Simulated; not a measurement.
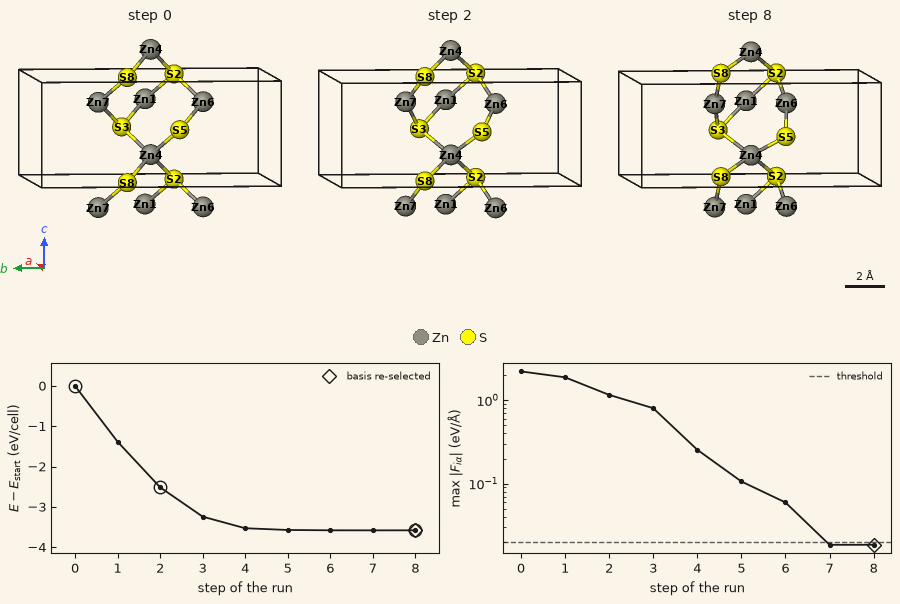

Frames of a relaxation of a wire of composition ZnS, marked on the history of the run. Style: ball-and-stick. Shown: the cell of the calculation, with the vacuum cut short, from a free direction.

Case: wire along [0 0 1], 8 atoms a period.

Computed with DFT PBE, scalar-relativistic, plane waves, PAW. Settings: plane-wave cutoff 420 eV; k-point mesh 1 × 1 × 6; occupations gaussian; smearing width 0.05 eV; collinear spin; cell relaxed at fixed a, b, alpha, beta, gamma; force threshold 0.02 eV/Å; at most 45 steps.

**Describe the path.**

After 7 accepted moves (8 points after the start) the energy has fallen by 3.581 eV per cell of the calculation. Largest force component: 2.2 eV/Å at the start, 0.019 eV/Å at the end. At 1 point the geometry stayed and the basis and grid were re-selected for the new cell (energy shift of 1.0 meV per cell of the calculation at most each time). The largest moves relative to the structure's centre, 0.86 Å, are those of Zn6 and Zn7. By element the largest moves are Zn 0.86 Å, S 0.45 Å. Along the periodic axis the drawn cell goes c 5.443 → 5.347 Å (−1.8 %). Near-neighbour distances that change, for instance: S2–Zn4 2.357 → 2.646 Å, S5–Zn6 2.357 → 2.116 Å, Zn1–S2 2.357 → 2.166 Å, S2–Zn6 2.357 → 2.220 Å. Bond angles that change, for instance: S3–Zn7–S8 109.5° → 163.1°, S2–Zn1–S3 109.5° → 152.8°, Zn1–S3–Zn7 109.5° → 80.7°. The program noted that the starting moments weren't kept. Energy changes below include the shifts from bases selected anew. From step 0 to 2: Zn atoms move most (0.39 Å), energy −2.514 eV per cell of the calculation. From step 2 to 8: Zn atoms move most (0.48 Å), energy −1.067 eV per cell of the calculation.

```csv
step,"E − E(0), meV/atom","largest force component, eV/Å",note
0,0.00,2.2116,
1,-172.87,1.8802,
2,-314.23,1.1583,
3,-405.15,0.8026,
4,-441.15,0.2548,
5,-446.53,0.1062,
6,-447.55,0.0596,
7,-447.71,0.0185,
8,-447.58,0.0185,"same geometry, new basis"
```

The PBE cell relaxation behind this (8 atoms in its input) needed 49 s (wall time) on 4 threads of AMD EPYC 9R45 (Zen 5), with a peak memory of 1.7 GiB. The command was `dft run input.yaml --threads 4 --pin off --max-ram 9216MiB --backend cpu --events-out ev --progress --plain --runs-dir out`. The host was shared, and the program was a development build.
